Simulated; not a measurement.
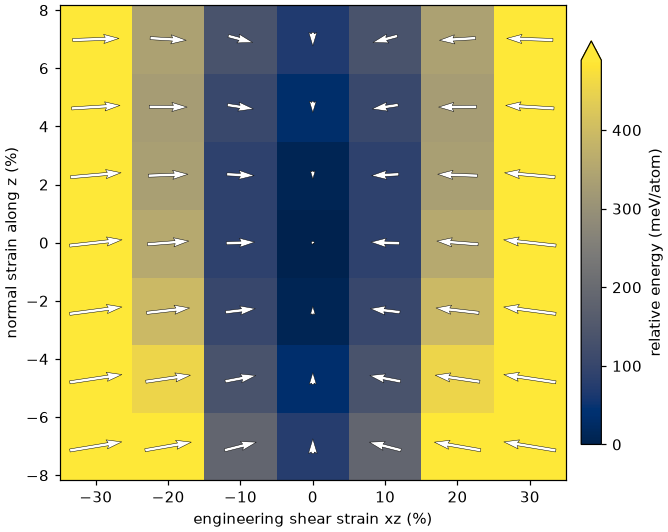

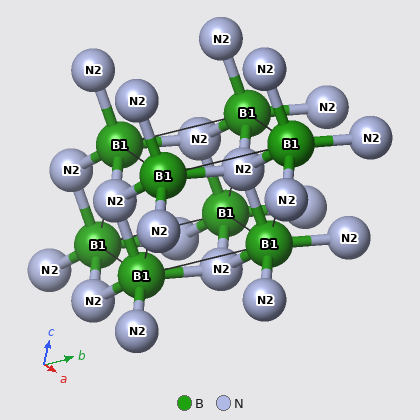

Energy landscape of BN (F-43m, No. 216; 2 atoms in the cell). The energy is mapped over two homogeneous strains. Coordinates scanned: (1) engineering shear strain xz; (2) normal strain along z. Nothing is relaxed (fractional coordinates fixed). The scan uses a 7 × 7 grid; 28 points were computed and 21 follow by symmetry. Points are written as (first, second). Energies: meV/atom, counted from the lowest grid point. The band gap closes in part of the range. Computed with DFT LDA, scalar-relativistic, plane waves, PAW. Settings: cutoff 520 eV, k-mesh 12×12×12, gaussian smearing 0.05 eV, no spin polarisation.

Drawn: one coloured cell a grid point, arrows along the force (downhill), their lengths compressed, one colour for all values above the top of the scale. The second picture is the structure at the lowest point

Q: Describe this landscape.

A: The lowest grid point is at (0 %, 0.00 %). It is the only kind of minimum in the scanned range. The highest grid point, (−30 %, −7.00 %), lies 1141 meV/atom above the lowest.

Each point was launched as `dft run input.yaml --threads 1 --pin off --max-ram 2048MiB --backend cpu --events-out ev --progress --plain --runs-dir out`. The whole map (28 points run) took 4.8 min on 1 thread of Arm Neoverse N1, on a shared host.

PAW datasets: the set soft_1.
